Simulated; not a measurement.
# Mending a geometry relaxation on HgS

System: HgS (F-43m, 2 atoms in the cell).
Method of run 1: DFT, PBE, plane waves, PAW, Ueff = 20 eV on S p, no spin polarisation.

The structure derives from an entry of the Crystallography Open Database. Some settings of this run were made unusual or wrong on purpose. Text and figures count atoms from 1; the logs count them from 0 in places.

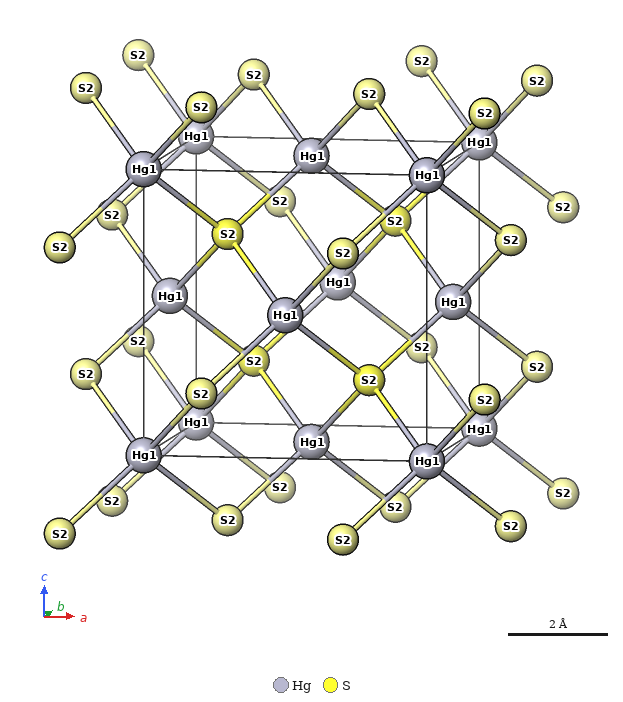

Figure 1. The input geometry (ball-and-stick view of the cell 4 times as large as that of the calculation, set on its symmetry axes, seen slightly off an axis; neighbours outside the cell are drawn fainter; atoms are numbered from 1 in the order of the input).

Input file, run 1:
```yaml
crystal:
  lattice:
    - [0.0, 2.92585, 2.92585]
    - [2.92585, 0.0, 2.92585]
    - [2.92585, 2.92585, 0.0]
  atoms:
    - { symbol: Hg, position: [0.0, 0.0, 0.0] }
    - { symbol: S, position: [0.25, 0.25, 0.25] }
basis:
  ecutwfc: 420
kpoints:
  mp_grid: { grid: [12, 12, 12] }
hamiltonian:
  xc: pbe
  hubbard: { sites: [{ species: S, l: p, u_eff: 20.0 }] }
scf:
  occupations: { method: gaussian, width: 0.1 }
  max_iter: 75
output:
  forces: true
  eigenvalues: true
  stress: true
relax:
  adjacent_minimum: "off"
  f_tol: 0.005
  max_steps: 80
  cell: { stress_tol: 0.05 }
```

Command:
```bash
dft run input.yaml --threads 2 --pin off --max-ram 5120MiB --backend cpu --events-out ev --progress --plain --runs-dir out
```

Hardware: 2 threads of Arm Neoverse V1, 24 GiB of memory available, shared host.

Output, shortened to warnings, some set-up lines, iterations and results (run 1):
```
Basis set: ecut = 420 eV, 941 PW (Γ), exchange–correlation on 60×60×60 points (8 copies of the dense FFT grid, shifted against one another)
Symmetry: 24 space group operations
k-points: 72 of 1728 (time reversal used)
Initial density: superposition of atomic densities (chi_scale 0.1, normalization cell, long waves kept (reshape's long-wave potential 0.00 eV rms))
[...]
SCF iter   1: F=—  HF=-14706.840334 eV  |F-HF|=—  |Δ(HF+E_count)|=         —  Δρ=4.37e-2  dr2=1.46e0  ethr=3.10e-3  ⟨swp⟩=4.7  Hψ=5728  notcnv=0
SCF iter   2: F=—  HF=-14708.985267 eV  |F-HF|=—  |Δ(HF+E_count)|=    2.14e0  Δρ=2.12e-2  dr2=1.52e-1  ethr=3.10e-3  ⟨swp⟩=3.2  Hψ=3006  notcnv=0
SCF iter   3: F=—  HF=-14710.120447 eV  |F-HF|=—  |Δ(HF+E_count)|=    1.14e0  Δρ=1.60e-2  dr2=1.90e-1  ethr=5.86e-4  ⟨swp⟩=2.0  Hψ=2376  notcnv=0
SCF iter   4: F=—  HF=-14710.087216 eV  |F-HF|=—  |Δ(HF+E_count)|=   3.32e-2  Δρ=2.01e-3  dr2=1.63e-3  ethr=5.86e-4  ⟨swp⟩=2.7  Hψ=2557  notcnv=0
SCF iter   5: F=—  HF=-14710.086843 eV  |F-HF|=—  |Δ(HF+E_count)|=   3.73e-4  Δρ=6.02e-4  dr2=8.87e-5  ethr=6.27e-6  ⟨swp⟩=2.3  Hψ=2033  notcnv=0
[... 17 lines ...]
SCF iter   3: F=—  HF=-14710.087698 eV  |F-HF|=—  |Δ(HF+E_count)|=   6.77e-9  Δρ=3.21e-6  dr2=2.27e-9  ethr=5.73e-11  ⟨swp⟩=2.0  Hψ=1597  notcnv=0
SCF iter   4: F=—  HF=-14710.087698 eV  |F-HF|=—  |Δ(HF+E_count)|=  4.91e-11  Δρ=4.90e-7  dr2=3.20e-11  ethr=8.73e-12  ⟨swp⟩=2.7  Hψ=2129  notcnv=0
SCF iter   5: F=-14710.087698 eV  HF=-14710.087698 eV  |F-HF|=7.28e-12  |Δ(HF+E_count)|=  5.64e-11  Δρ=7.81e-8  dr2=1.25e-12  ethr=1.00e-12  ⟨swp⟩=5.1  Hψ=5022  notcnv=0
SCF 4 converged in 5 iterations: F = -14710.087698 eV  dr2 = 1.25e-12
relax step   4: F+E_penalty+E_count = -14710.08769764 eV  Δ(F+E_penalty+E_count) = +9.700e-5 eV  max|allowed force component| = 2.125e-17 eV/Å  Δτ_max = 0.0000 Å  P = -0.001 …
basis re-selected at this cell: Δ(F+E_penalty+E_count) = +9.700e-5 eV, ΔP = +0.001 GPa vs the last step (what re-selecting the basis moved, of the pressure what is left beyond the Pulay correction that the steps carried, after the strain that the cell walked since its last selection, with what the …
SCF converged after 5 iterations
Free energy (F): -14710.087698 eV
Harris-Foulkes:  -14710.087698 eV  (|F-HF|=7.28e-12)
Internal energy: -14710.087698 eV  (E = F + TS)
E sigma→0 (E₀):  -14710.087698 eV
Fermi energy:    5.902571 eV
--- Per-component energies (eV) ---
  E_band       = -545.319285
  E_kinetic    = 714.210345
  E_local      = -3409.378494  (includes V_loc(G=0)·N_el)
  E_nonlocal   = 103.104044
  E_hartree    = 1443.863721
  E_xc         = -317.269522
  E_vxc        = -349.322326  (∫ρ·V_xc dr)
  E_hubbard    = 3.439058  (on-site DFT+U / exact-exchange correction)
  E_vhub       = -49.459243  (the Hubbard potential's part of the band-sum identity)
  E_paw        = -10543.991664  (= ΣΔE_a)
  E_vpaw       = -442.202074  (= ΣTr[D̂ρ^β])
  E_aug_tail   = 0.000968  (compensation charges beyond the density's cutoff)
  E_ewald      = -2704.066153
  E_smearing   = -0.000000  (= −TS)
  E_closure    = -0.000000  (closes the sum)
  Σ components = -14710.087698   (vs F -14710.087698, Δ=0.00e0)
--- Forces (eV/Å), atoms counted from 1 ---
  atom   1  Hg     0.00000000     0.00000000    -0.00000000
  atom   2  S     -0.00000000     0.00000000     0.00000000
  max |Σ_I F_I| component: 4.08e-17 eV/Å
--- Stress (GPa, compression-positive) ---
       -0.000767      -0.000000      -0.000000
       -0.000000      -0.000767      -0.000000
       -0.000000       0.000000      -0.000767
  P = ⅓ Tr σ = -0.0008 GPa (-0.008 kbar)
Occupation matrices written to [file]
--- Relaxed structure (3 steps of the walk, 3 accepted, 1 SCFs on fresh bases) ---
  F+E_penalty+E_count = -14710.08769764 eV   max|allowed force component| = 2.125e-17 eV/Å   (the final SCF, on the basis selected at the relaxed cell)
  cell:  # Å, volume = 49.6657 Å³
    - [5.604909236185148e-34, 2.9174870406102107, 2.9174870406102107]
    - [2.9174870406102107, 1.7833802115134564e-33, 2.9174870406102107]
    - [2.9174870406102107, 2.9174870406102107, 3.261038101053177e-33]
  atoms:
[...]
```

What should be changed in this input?

Answer. A setting was made wrong on purpose: an enormous or negative U (`hamiltonian.hubbard`). Such a U lies far outside the physical range. The run converged all the same; its numbers are those of the faulty input and shouldn't be used.

A run of the same system that converges differs from this input as follows (lines with − go, lines with + come):
```diff
-  hubbard: { sites: [{ species: S, l: p, u_eff: 20.0 }] }
-  max_iter: 75
```

Output, shortened to warnings, some set-up lines, iterations and results (run 2):
```
Basis set: ecut = 420 eV, 941 PW (Γ), exchange–correlation on 60×60×60 points (8 copies of the dense FFT grid, shifted against one another)
Symmetry: 24 space group operations
k-points: 72 of 1728 (time reversal used)
Initial density: superposition of atomic densities (neutral atoms: chi_scale 0, normalization atom), corrected by the library's trained network
[...]
SCF iter   1: F=—  HF=-14715.765127 eV  |F-HF|=—  |Δ(HF+E_count)|=         —  Δρ=9.71e-4  dr2=5.74e-4  ethr=1.77e-3  ⟨swp⟩=5.5  Hψ=6134  notcnv=0
SCF iter   2: F=—  HF=-14715.765567 eV  |F-HF|=—  |Δ(HF+E_count)|=   4.40e-4  Δρ=4.63e-4  dr2=8.17e-5  ethr=2.21e-6  ⟨swp⟩=2.6  Hψ=2825  notcnv=0
SCF iter   3: F=—  HF=-14715.765583 eV  |F-HF|=—  |Δ(HF+E_count)|=   1.61e-5  Δρ=1.94e-4  dr2=1.03e-5  ethr=3.14e-7  ⟨swp⟩=2.0  Hψ=1793  notcnv=0
SCF iter   4: F=—  HF=-14715.765608 eV  |F-HF|=—  |Δ(HF+E_count)|=   2.52e-5  Δρ=6.32e-5  dr2=1.07e-6  ethr=3.96e-8  ⟨swp⟩=2.0  Hψ=1775  notcnv=0
SCF iter   5: F=-14715.765612 eV  HF=-14715.765612 eV  |F-HF|=8.89e-8  |Δ(HF+E_count)|=   3.34e-6  Δρ=9.62e-6  dr2=2.44e-8  ethr=4.11e-9  ⟨swp⟩=2.0  Hψ=1873  notcnv=0
[... 20 lines ...]
SCF iter   5: F=—  HF=-14715.811046 eV  |F-HF|=—  |Δ(HF+E_count)|=   1.05e-6  Δρ=1.39e-6  dr2=8.37e-10  ethr=1.71e-11  ⟨swp⟩=2.0  Hψ=2073  notcnv=0
SCF iter   6: F=—  HF=-14715.811046 eV  |F-HF|=—  |Δ(HF+E_count)|=   1.47e-8  Δρ=3.51e-7  dr2=9.29e-11  ethr=3.22e-12  ⟨swp⟩=2.1  Hψ=1774  notcnv=0
SCF iter   7: F=-14715.811046 eV  HF=-14715.811046 eV  |F-HF|=4.91e-11  |Δ(HF+E_count)|=  4.69e-10  Δρ=1.20e-7  dr2=1.01e-11  ethr=1.00e-12  ⟨swp⟩=6.0  Hψ=5478  notcnv=0
SCF 4 converged in 7 iterations: F = -14715.811046 eV  dr2 = 1.01e-11
relax step   4: F+E_penalty+E_count = -14715.81104638 eV  Δ(F+E_penalty+E_count) = -5.986e-4 eV  max|allowed force component| = 7.441e-17 eV/Å  Δτ_max = 0.0000 Å  P = +0.003 …
basis re-selected at this cell: Δ(F+E_penalty+E_count) = -5.986e-4 eV, ΔP = -0.008 GPa vs the last step (what re-selecting the basis moved, of the pressure what is left beyond the Pulay correction that the steps carried, after the strain that the cell walked since its last selection, with what the …
SCF converged after 7 iterations
Free energy (F): -14715.811046 eV
Harris-Foulkes:  -14715.811046 eV  (|F-HF|=4.91e-11)
Internal energy: -14715.810879 eV  (E = F + TS)
E sigma→0 (E₀):  -14715.810963 eV
Entropy (-TS):   -0.000167 eV (-0.084 meV/atom)
Fermi energy:    7.282197 eV
--- Per-component energies (eV) ---
  E_band       = -514.677008
  E_kinetic    = 707.959271
  E_local      = -3531.638367  (includes V_loc(G=0)·N_el)
  E_nonlocal   = 101.776464
  E_hartree    = 1500.080818
  E_xc         = -316.185935
  E_vxc        = -347.936695  (∫ρ·V_xc dr)
  E_paw        = -10544.343131  (= ΣΔE_a)
  E_vpaw       = -445.000123  (= ΣTr[D̂ρ^β])
  E_aug_tail   = 0.000932  (compensation charges beyond the density's cutoff)
  E_ewald      = -2633.460932
  E_smearing   = -0.000167  (= −TS)
  E_closure    = 0.000000  (closes the sum)
  Σ components = -14715.811046   (vs F -14715.811046, Δ=0.00e0)
--- Forces (eV/Å), atoms counted from 1 ---
  atom   1  Hg     0.00000000    -0.00000000    -0.00000000
  atom   2  S      0.00000000     0.00000000     0.00000000
  max |Σ_I F_I| component: 1.29e-16 eV/Å
--- Stress (GPa, compression-positive) ---
        0.002699      -0.000000       0.000000
        0.000000       0.002699       0.000000
        0.000000       0.000000       0.002699
  P = ⅓ Tr σ = 0.0027 GPa (0.027 kbar)
--- Relaxed structure (3 steps of the walk, 3 accepted, 1 SCFs on fresh bases) ---
  F+E_penalty+E_count = -14715.81104638 eV   max|allowed force component| = 7.441e-17 eV/Å   (the final SCF, on the basis selected at the relaxed cell)
  cell:  # Å, volume = 53.7685 Å³
    - [4.713219130428418e-34, 2.9957072324215925, 2.9957072324215925]
    - [2.9957072324215925, 5.452048075198281e-33, 2.9957072324215925]
    - [2.9957072324215925, 2.9957072324215925, 6.432907191530682e-33]
  atoms:
    - { symbol: Hg, position: [-6.692170742839481e-34, 6.911586177030939e-34, 9.325155953136981e-34] }
    - { symbol: S, position: [0.25000000000000006, 0.25000000000000006, 0.25000000000000006] }
```

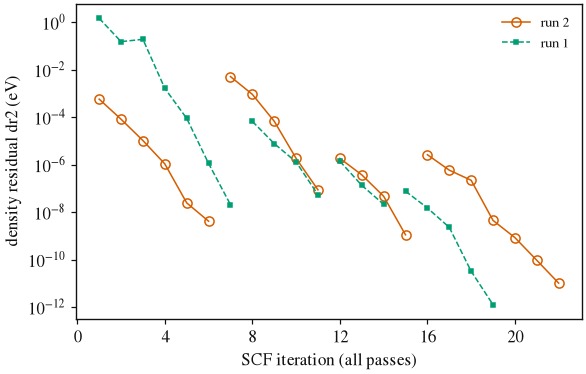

Figure 2. Convergence of the two runs: density residual dr2 against the SCF iteration. A break in a curve parts two SCF passes. Run 2 takes 22 iterations in all, and run 1 takes 19.

The two runs side by side:

| quantity | run 1 | run 2 |
| --- | --- | --- |
| outcome | converged | converged |
| free energy per atom (eV) | −7355.0438 | −7357.9055 |
| gap on the mesh (eV) | 4.82 | 0.00 |
| pressure (GPa) | 0.00 | 0.00 |
| volume per atom (Å³) | 24.83 | 26.88 |
| largest force (eV/Å) | 0.000 | 0.000 |
| SCF iterations | 19 | 22 |
| irreducible k-points | 72 | 72 |
| wall time (shared host) | 12 s | 12 s |

The total energies belong to different models, so their difference says nothing on which is more stable or more accurate. The gap of 4.82 eV on the mesh closes. The volume per atom goes from 24.83 to 26.88 Å³. U penalises partly filled orbitals: filled states of the shell move down and empty ones up, so the larger U gives the wider gap. The SCF takes 22 iterations over all geometry steps against 19. The two runs start from different initial densities, which also moves the count.

Notes on run 2: Spin–orbit coupling is left out, which matters for Hg.
